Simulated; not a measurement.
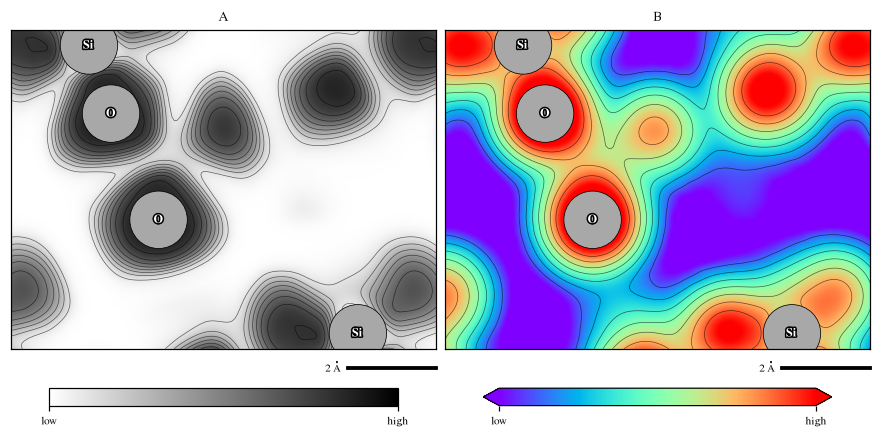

SiO₂: 2 fields on the (111) plane of the conventional cell, with unlabelled colour scales. Grey discs cover the atomic cores.

Space group I-42d; a cell that goes back to a database of computed crystals (as listed there, or changed since), not necessarily the ambient phase.

Level of theory: DFT PBE, scalar-relativistic, plane waves, PAW.

### Match the panels to the quantities (electron localisation function and valence pseudo-density).

Panel A: electron localisation function. Panel B: valence pseudo-density. From the grid: Si–O (1.63 Å): ρ is about 1.2 e/Å³ halfway; the ELF peaks at about 0.85 between the atoms (a polar covalent bond).

Run time: the PBE cell relaxation behind this (6 atoms in its input) needed 6.9 s of wall time on 8 threads of Arm Neoverse V2, with a peak memory of 0.31 GiB. The host was shared, and the program was a development build.
